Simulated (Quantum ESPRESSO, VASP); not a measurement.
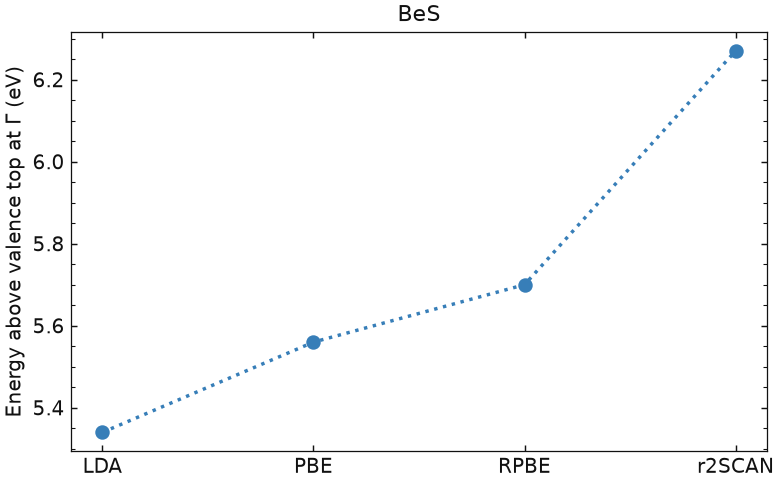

Lowest conduction level at Γ, counted from the valence-band top at Γ, by several methods on one cell of zincblende BeS, space group F-43m (No. 216), 2 atoms in the primitive cell; cubic a = 4.914 Å. All runs are without spin-orbit coupling and carry no moments. The smallest gap lies off these points.

How do the methods rank at Γ?

From low to high: LDA 5.34, PBE 5.56, RPBE 5.70, r2SCAN 6.27 eV.

```
method           program  Γ (eV)
   LDA  Quantum ESPRESSO    5.34
   PBE  Quantum ESPRESSO    5.56
  RPBE              VASP    5.70
r2SCAN  Quantum ESPRESSO    6.27
```

Settings. LDA: GBRV 1.5 LDA, 9×9×9 k mesh, 612 eV cutoff, Fermi-Dirac smearing of 0.05 eV (Quantum ESPRESSO 7.5). PBE: SSSP 1.3 efficiency PBE, 9×9×9 k mesh, 748 eV cutoff, Fermi-Dirac smearing of 0.05 eV (Quantum ESPRESSO). RPBE: VASP PAW PBE potentials, release 64 (S_h, Be), 9×9×9 k mesh, 980 eV cutoff, tetrahedron occupations (VASP 6.6.1). r2SCAN: SG15 PBE 1.2, 7×7×7 k mesh, 952 eV cutoff, Fermi-Dirac smearing of 0.05 eV (Quantum ESPRESSO 7.5).

These are four of the 6 methods that were run on this cell. The runs come from different programs and meshes, which adds differences of its own. LDA, GGA and most meta-GGA functionals understate gaps. RPBE: the PAW data sets were made with another functional. r2SCAN: the potentials were made for another functional. Over all k points computed the smallest gap is 3.07 eV in LDA, 3.29 eV in PBE, 3.40 eV in RPBE and 3.80 eV in r2SCAN, and a mesh with an odd division can miss a smaller one.

Wall times: LDA single point in Quantum ESPRESSO, 6.7 s on 2 MPI ranks; PBE single point in Quantum ESPRESSO, 11 s on one thread; r2SCAN single point in Quantum ESPRESSO, 25 s on 4 MPI ranks. They ran on various AMD EPYC, Arm Neoverse and Intel Xeon processors. The times give a sense of scale, and aren't a controlled comparison. The hosts were shared, so the times are rough.
